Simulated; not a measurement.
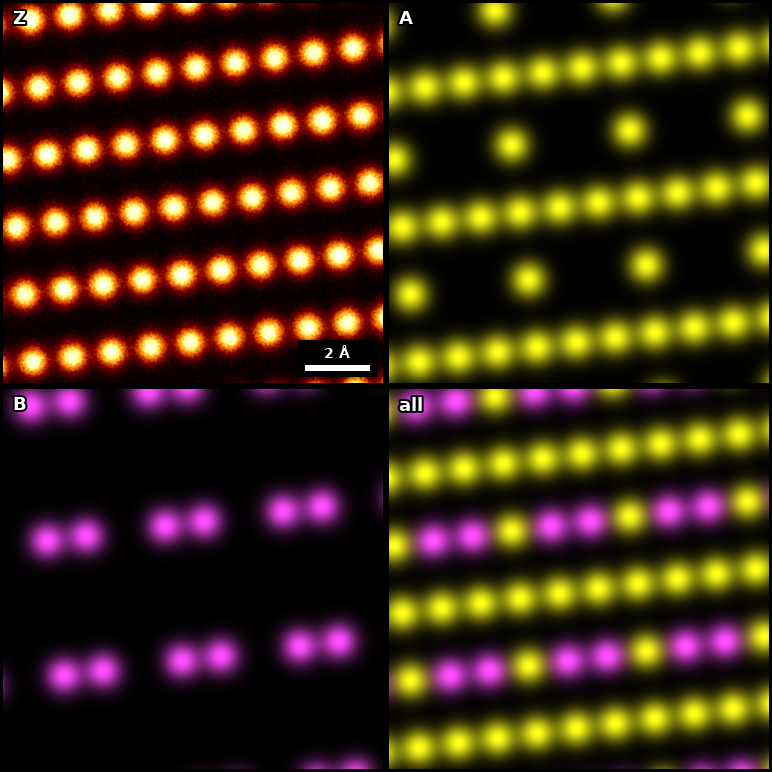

Fe₂Co (P-62m, No. 189) along [100]. Panel Z: Simulated incoherent Z contrast: every atom adds Z^1.7 spread by a probe of 0.71 Å full width; channelling and multiple scattering are left out. The probe carries 15 % of its weight in a tail 2.5 times as wide. Shot noise was added. The other panels are simulated element maps (the number of atoms of one element along the beam, blurred by 0.9 Å; each on its own scale, no channelling); the last overlays them. Model: the end point of a relaxation with DFT PBE, scalar-relativistic, plane waves, PAW.

```
CELL_PARAMETERS angstrom
4.33105 0.00000 0.00000
-2.16553 3.75080 0.00000
0.00000 0.00000 4.29085
ATOMIC_POSITIONS crystal
Fe 0.66566 0.66566 0.50000
Fe 0.33434 0.00000 0.50000
Fe 0.00000 0.33434 0.50000
Co 0.33333 0.66667 0.00000
Fe 0.00000 0.00000 0.00000
Co 0.66667 0.33333 0.00000
```

Q: Which element does each lettered map show?

A: Fe, B: Co. The projected cell (3.75 × 4.29 Å, 90°) holds 6 columns: 4 of Fe and 2 of Co. No column is shared by two of the mapped elements.

The PBE cell relaxation behind this (6 atoms in its input) took 5.6 min of wall time on one thread of Intel Xeon Platinum 8488C (Sapphire Rapids), with a peak memory of 0.75 GiB. The host was shared, so the time is rough. The program was a development build.
